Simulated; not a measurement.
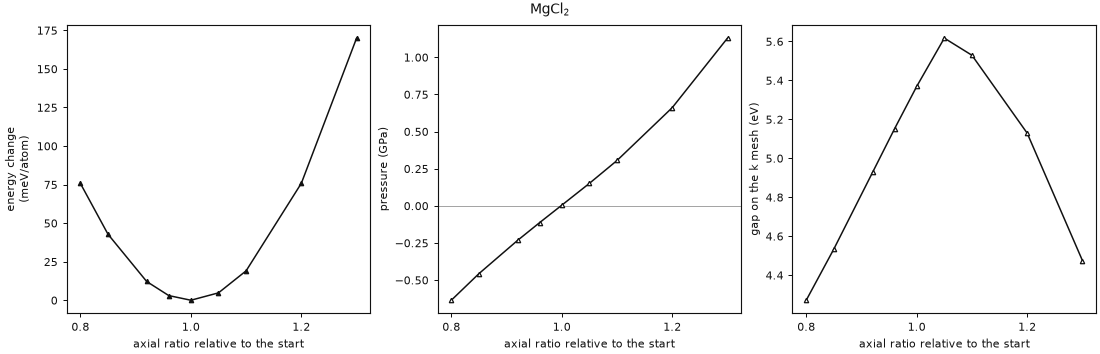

The plot gives the computed energy change, pressure and gap on the k mesh against relative axial ratio for MgCl₂, space group R-3m (No. 166).

The given structure:
```
CELL_PARAMETERS angstrom
1.78347 1.02969 5.70124
-1.78347 1.02969 5.70124
0.00000 -2.05938 5.70124
ATOMIC_POSITIONS crystal
Mg 0.00000 0.00000 0.00000
Cl 0.25379 0.25379 0.25379
Cl 0.74621 0.74621 0.74621
```

Method: deformation of a crystal at fixed volume, lengths along the axis scaled against those across it, fractional coordinates fixed, by plane-wave density functional theory with PAW datasets, free energies less that of the undisturbed cell, pressure positive in compression; scalar-relativistic. Level: LDA, no spin polarisation.

wave cutoff 420 eV; k mesh 9×9×9; occupations Gaussian; smearing width 0.05 eV; k shift (0, 0, 0) (mesh steps); start relaxed; path axial; axis direction (0, 0, 1) (Cartesian unit vector).

**Where is the energy change lowest, and are there other minima?**

The lowest computed point is at relative axial ratio 1.00 (0 meV/atom), and no other minimum shows.

**How does the pressure vary with relative axial ratio?**

It rises from −0.636 GPa at relative axial ratio 0.80 to 1.129 GPa at 1.30, and changes sign near 1.00.

**Does the gap close anywhere in the range?**

It stays open and runs from 4.271 eV at relative axial ratio 0.80 to 4.475 eV at 1.30, with its largest value, 5.617 eV, at 1.05.

Caveats: odd k mesh can miss points on the zone edge; the atomic fractions, and in a volume scan the shape, are frozen while scaling, which makes layered, chain and framework solids too stiff.

Cost: 9 of the runs behind this (LDA single point; inputs of 3 atoms) took 3.2 to 3.7 s of wall time each (median 3.3 s), on one thread (processor not recorded). The program was a development build.
